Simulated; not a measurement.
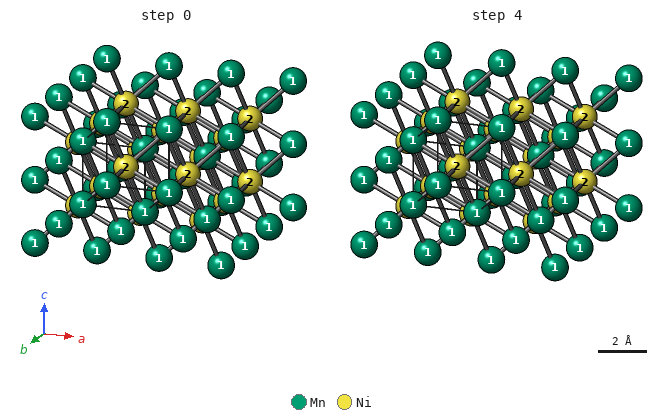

The structure of crystalline MnNi (a generated structure, set up in Pm-3m) (coarse preliminary run) before (left) and after (right) a relaxation, at one scale.

The picture is a ball-and-stick view of the cell of the calculation, repeated 3 × 3 × 2 with one cell outlined, seen from a free direction.

Case: Co → Ni on all its sites, cell and atoms relaxed.

Computed with DFT PBEsol, scalar-relativistic, plane waves, PAW.

Input file:
```yaml
crystal:
  lattice:
    - [2.7955633668, 0.0, 0.0]
    - [0.0, 2.7955633668, 0.0]
    - [0.0, 0.0, 2.7955633668]
  atoms:
    - { symbol: Mn, position: [0.0, 0.0, 0.0], spin: 3.46 }
    - { symbol: Ni, position: [0.5, 0.5, 0.5], spin: 0.89 }
basis:
  ecutwfc: 420
kpoints:
  mp_grid: { grid: [8, 8, 8] }
hamiltonian:
  xc: pbesol
scf:
  occupations: { method: gaussian, width: 0.1 }
output:
  forces: true
  stress: true
  eigenvalues: true
  populations: true
magnetization:
  spin_polarized: true
relax:
  adjacent_minimum: "off"
  f_tol: 0.05
  max_steps: 60
  cell: { stress_tol: 0.5 }
```

Run as
```bash
dft run input.yaml --threads 1 --pin off --max-ram 1331MiB --backend cpu --events-out ev --progress --plain --runs-dir out
```

### Describe what moved and what it gained.

The energy falls by 41.1 meV per atom in 3 accepted moves (4 points after the start). All forces vanish by symmetry, so only the cell relaxes. Pressure: 16.52 GPa at the start and 0.06 GPa at the end. The SCF was repeated once at an unchanged geometry on a basis and grid sized afresh for the cell, which shifted the energy by 0.4 meV per atom at most. No atom moves by more than 0.005 Å relative to the cell. Cell: a = b = c 2.796 → 2.866 Å (+2.5 %). Volume +7.8 %. Some distances before and after: Mn1–Ni2 2.421 → 2.482 Å. The space group stays Pm-3m (No. 221). The run took about 21 core-seconds on a shared host.
